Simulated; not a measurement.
Take the following structure.

```
As Ga C H
1.0
     8.12520    0.00000    0.00000
    -4.06260    7.03663    0.00000
     0.00000    0.00000   24.96227
As Ga C H
8 8 2 4
Direct
  0.50000 0.00000 0.35087
  0.50000 0.50000 0.35087
  0.00000 0.00000 0.35087
  0.00000 0.50000 0.35087
  0.66658 0.83379 0.49490
  0.66522 0.33306 0.49435
  0.16662 0.83406 0.49420
  0.16678 0.33334 0.49409
  0.16667 0.83333 0.38409
  0.16667 0.33333 0.38409
  0.66667 0.83333 0.38409
  0.66667 0.33333 0.38409
  0.33225 0.66645 0.51395
  0.33253 0.16664 0.51728
  0.83338 0.66629 0.51398
  0.83359 0.16819 0.51390
  0.39571 0.14186 0.64208
  0.23614 0.15157 0.64145
  0.39335 0.00791 0.63550
  0.53452 0.26694 0.64913
  0.23797 0.28519 0.64797
  0.09741 0.02621 0.63435
```

**Describe what this structure looks like.**

Formula: Ga$_{4}$As$_{4}$H$_{2}$C. With Z = 2, the cell contains 8 Ga, 8 As, 4 H, 2 C. Each C has two H and one C in a distorted trigonal planar arrangement (1.09 Å to H, 1.34 Å to C). About every H there is one C at 1.09 Å.

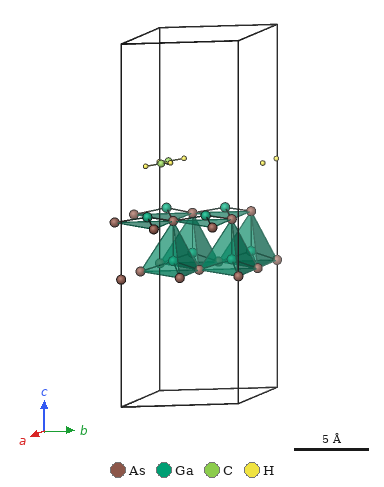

The figure gives a polyhedral picture of the atoms, viewed slightly off an axis. One simulation cell is framed, with atoms on its boundary repeated. Some neighbours outside the box are added.

The starting point was a structure based on an entry of the Crystallography Open Database, from which, or from its relaxed cell, a slab was cut and an adsorbate added. The atoms were relaxed in a fixed cell with DFT PBE, scalar-relativistic, plane waves, PAW, but for eight held in place.

Cost: the PBE relaxation behind this (22 atoms in its input) needed 6.8 min on 4 threads of Intel Xeon Platinum 8488C (Sapphire Rapids), with a peak memory of 4 GiB. Launch command: `dft run input.yaml --threads 4 --pin off --max-ram 10240MiB --backend cpu --events-out ev --progress --plain --runs-dir out`. The host was shared, so the time is rough. The program was a development build.
